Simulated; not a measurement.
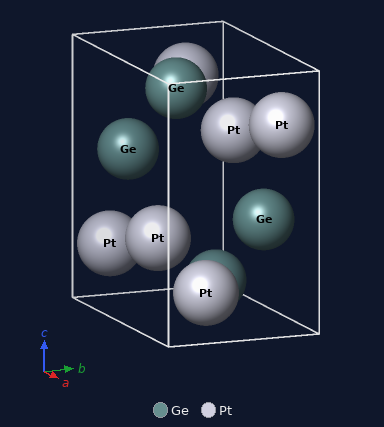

This spheres-only model is shown slightly off an axis. The wireframe shows the conventional unit cell.

Size of the cell: a = 5.83 Å, b = 3.74 Å, c = 6.19 Å, α = 90.00°, β = 90.00°, γ = 90.00°.

Question: What is the formula unit?

Answer: GePt. The cell holds 4 Ge, 4 Pt, counting shared atoms by their share.

Question: State the space group and its number.

Answer: Pnma (No. 62), with Ge on 4c and Pt on 4c.

Origin of the cell: a structure as deposited in the Crystallography Open Database. Earlier steps of the study, as a rule a relaxation of our own, may have changed the cell and positions, so they can lie some per cent off the listed ones. The program was used for an electronic-structure calculation on it.

At this level of theory the run's own cell isn't at rest (stretched, at -10 GPa), so its distances can differ from those at equilibrium, the more so the softer the solid.

The LDA single point behind this (8 atoms in its input) took 2.8 min on 2 threads of Arm Neoverse V2, with a peak memory of 1.5 GiB. The host was shared with other jobs. The program was a development build.
